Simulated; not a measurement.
**SiC₈ (slab): density, localisation and related maps**

The calculation's input:

```
crystal:
  lattice:
    - [4.9313354216, 1.0e-10, 0.0]
    - [-2.4656677109, 4.2706617497, 0.0]
    - [0.0, 0.0, 17.3000330561]
  atoms:
    - { symbol: C, position: [0.3333333333, 0.1666666667, 0.2312153418] }
    - { symbol: C, position: [0.3333333333, 0.6666666667, 0.2312153418] }
    - { symbol: C, position: [0.8333333333, 0.1666666667, 0.2312153418] }
    - { symbol: C, position: [0.8333333333, 0.6666666667, 0.2312153418] }
    - { symbol: C, position: [0.1666666667, 0.3333333333, 0.231213431] }
    - { symbol: C, position: [0.1666666667, 0.8333333333, 0.231213431] }
    - { symbol: C, position: [0.6666666667, 0.3333333333, 0.231213431] }
    - { symbol: C, position: [0.6666666667, 0.8333333333, 0.231213431] }
    - { symbol: Si, position: [0.3333333333, 0.3333333333, 0.4219664224], spin: 2.0 }
basis:
  ecutwfc: 420
kpoints:
  mp_grid: { grid: [6, 6, 1] }
hamiltonian:
  xc: pbe
  dispersion: d3bj
scf:
  occupations: { method: gaussian, width: 0.1 }
output:
  forces: true
  eigenvalues: true
  populations: true
  write_density: true
  write_potential: true
  elf: true
  volumetric_format: npy
magnetization:
  spin_polarized: true
efield:
  axis: 3
  dipole_correction: true
  ramp_width: 0.04
```

Launched as:

```sh
dft run input.yaml --threads 1 --pin off --max-ram 3072MiB --backend cpu --events-out ev --progress --plain --runs-dir out
```

Spin-polarised.

Method: DFT PBE+D3(BJ), scalar-relativistic, plane waves, PAW.

Core electrons are frozen (PAW), and the valence fields are smoothed inside the atomic spheres.

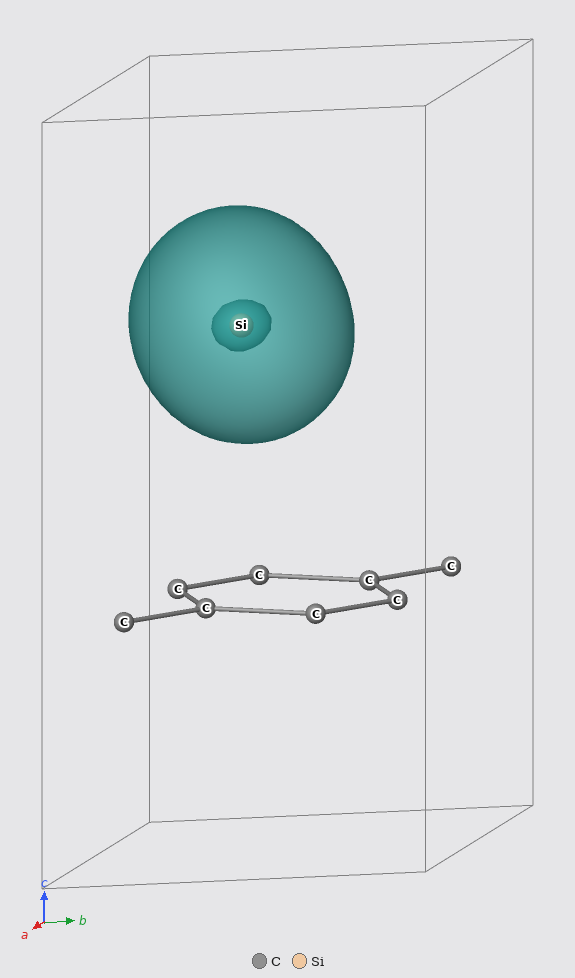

Figure 1. Isosurface of the spin density (up minus down) at +0.05 e/Å³ (teal), seen slightly off an axis. Sticks mark near contacts.

> Where is the spin, and how is it ordered?

The largest spin moments sit on Si: +1.2 μB in one cell of 9 atoms: a single local moment. The cell of the calculation (9 atoms) carries 1.9 μB of net spin moment.

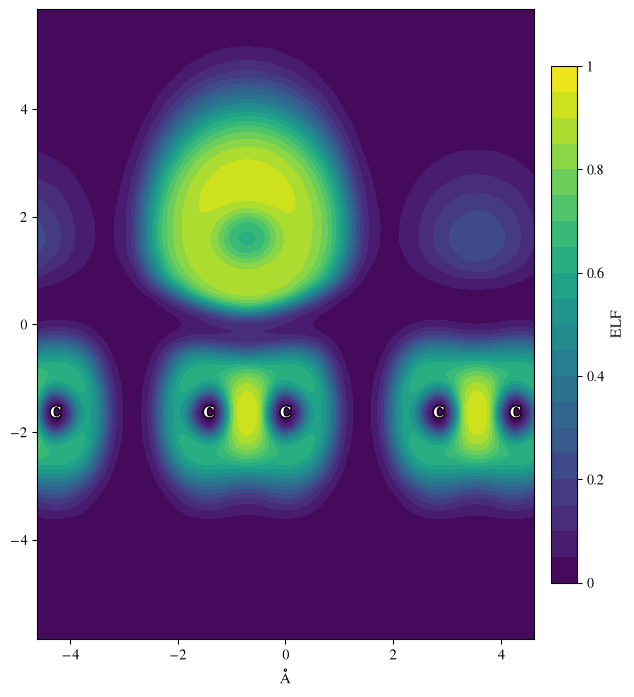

Figure 2. ELF on the (110) plane of the calculation cell, a cut from vacuum to vacuum.

> What does the map show?

The section cuts through C sites.
Atoms just off the plane (Si, 0.4 Å away) can leave unmarked features too.
C–C (1.42 Å): the ELF peaks at about 0.95 between the atoms.

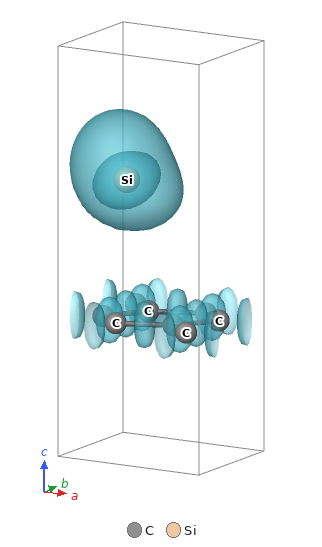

Figure 3. Isosurface of the electron localisation function at 0.85 (cyan), seen slightly off an axis. Only the valence region is drawn (cores and ρ < 0.01 e/Å³ removed). Sticks mark near contacts.

> Describe the localisation domains.

At this value the surface marks out twelve regions between bonded C–C atoms and one region wrapped around Si (its valence shell), counted in one cell of 9 atoms. Counts are for one cell; the picture repeats the cell along the surface. Profiles from the grid: Si–C (3.40 Å): the ELF peaks at about 0.90 in the valence shell of Si, 0.9 Å from its nucleus, and drops to about 0.10 between the two atoms.

> Does the calculation give a band gap?

It is metallic or semimetallic at this level of theory: no gap opens.

The PBE+D3(BJ) single point behind this (9 atoms in its input) took 47 s (wall time) on one thread of Arm Neoverse V1, with a peak memory of 0.59 GiB. The host was shared, so the time is rough. The program was a development build.
